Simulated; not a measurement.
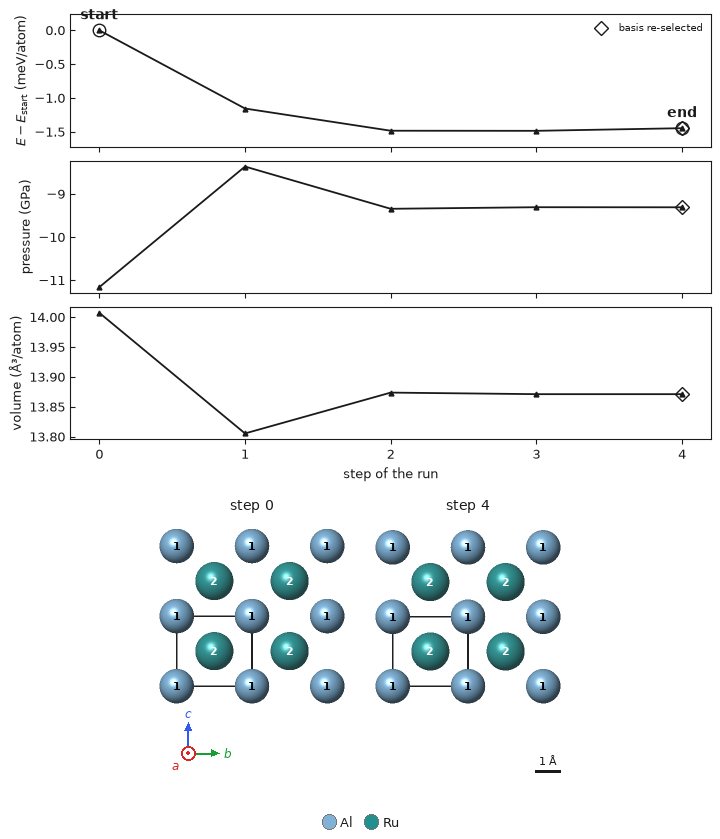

First and last geometry of a relaxation of a crystal of AlRu (set up in P4/mmm), with the history of the run. The picture is a spheres-only view of the cell of the calculation, repeated 1 × 2 × 2 with one cell outlined, seen along the a axis.

Case: biaxial strain in the a-b plane of +4.5 %; c and atoms relaxed.

Computed with DFT PBEsol, scalar-relativistic, plane waves, PAW. Settings: plane-wave cutoff 420 eV; k-point mesh 18 × 18 × 18; occupations gaussian; smearing width 0.1 eV; no spin polarisation; cell relaxed at fixed a, b, gamma; force threshold 0.008 eV/Å; at most 40 steps.

Q: Did the run converge, and what did it change?

A: It converged. The atoms keep their places relative to the cell (all moves are under 0.005 Å). The drawn cell changes as follows: a = b unchanged at 3.110 Å, c 2.896 → 2.868 Å (−1.0 %); the volume changes by −1.0 %. Some distances before and after: Al1–Al1 2.896 → 2.868 Å, Ru2–Ru2 2.896 → 2.868 Å, Al1–Ru2 2.633 → 2.625 Å. The space group stays P4/mmm (No. 123). The energy falls by 1.4 meV per atom in 3 accepted moves (4 points after the start). All forces vanish by symmetry, so only the cell relaxes. The pressure goes from −11.16 to −9.31 GPa. The SCF was repeated once at an unchanged geometry on a basis and grid sized afresh for the cell, which shifted the energy by less than 0.05 meV per atom at most.

Time and hardware: the PBEsol cell relaxation behind this (2 atoms in its input) took 65 s of wall time on one thread of Arm Neoverse V1, with a peak memory of 0.49 GiB. Launch command: `dft run input.yaml --threads 1 --pin off --max-ram 2560MiB --backend cpu --events-out ev --progress --plain --runs-dir out`. The host was shared, and the program was a development build.
